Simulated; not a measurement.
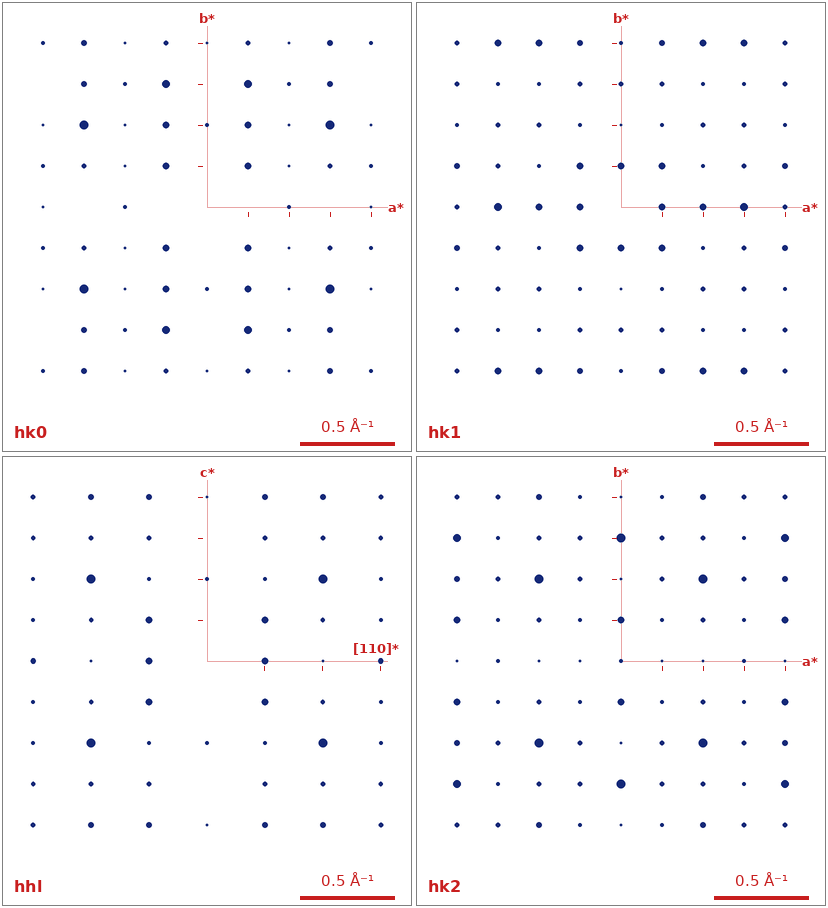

Four undistorted layers of reciprocal space, calculated for a single crystal (neutrons, kinematic |F|², B = 0.5 Å²). Tick marks count the reciprocal lattice steps of the conventional cell along each axis.

The compound is MnSi. Structure: the input geometry of an electronic-structure calculation (not necessarily at equilibrium).

**Read the reciprocal cell and give the direct cell.**

a* = 0.219, b* = 0.219, c* = 0.219 Å⁻¹; the cell is cubic with a = 4.56 Å.

**Which reflection conditions do the layers show?**

Reflections are present only under these conditions. hkl: no condition; hk0: no condition; hhl: no condition; h00: h = 2n. The lattice is primitive (P). A few very weak reflections are below the display threshold.

**Which space groups fit?**

The intensities have Laue symmetry m-3 (the hk0 layer shows 2mm, hk1 shows 2mm). With these conditions only P2_13 (No. 198) fits.

Time and hardware: the run behind this (8 atoms in its input) took 7.8 s of wall time on 2 threads (processor not recorded). The program was a development build.
